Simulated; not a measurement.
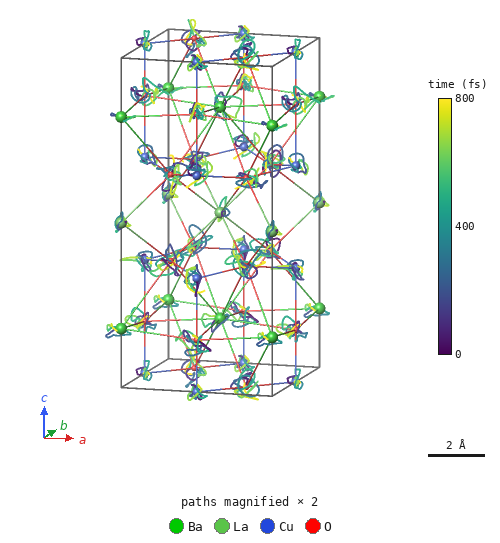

Molecular dynamics of a 26-atom cell of Ba2LaCu3O7 (set up in Pmmm), 800 fs long. Lines trace each atom's path, coloured by time; spheres stand at the starting positions. The excursions are magnified 2 times. Seen slightly off an axis in the simulation cell.

All numbers below come from DFT PBE, scalar-relativistic, plane waves, PAW. Set-up: plane-wave cutoff 420 eV; k-point mesh 2 × 2 × 1; Fermi-Dirac smearing 0.05 eV; low-accuracy preset; Langevin thermostat (NVT); set temperature 700 K; time step 4 fs; friction 0.005 per fs.

Question: How do the atoms move?

Answer: In the second half of the run the atoms are, in the root-mean-square, this far from where they began (common drift taken out): Ba 0.24 Å, O 0.23 Å, Cu 0.19 Å, La 0.14 Å. That is small against the typical shortest distance between atoms in the first frame, about 2.0 Å: the atoms vibrate about their sites and the arrangement holds. The time step of 4 fs is long for the fastest vibrations here (lightest element oxygen).

Limits of the set-up: the k-point mesh is coarse for a cell with partly filled bands; the program's low-accuracy preset was used.

Cost: 19 min on 2 threads of Intel(R) Xeon(R) 6975P-C (Granite Rapids), with other jobs on the host, peak memory 1.4 GiB.
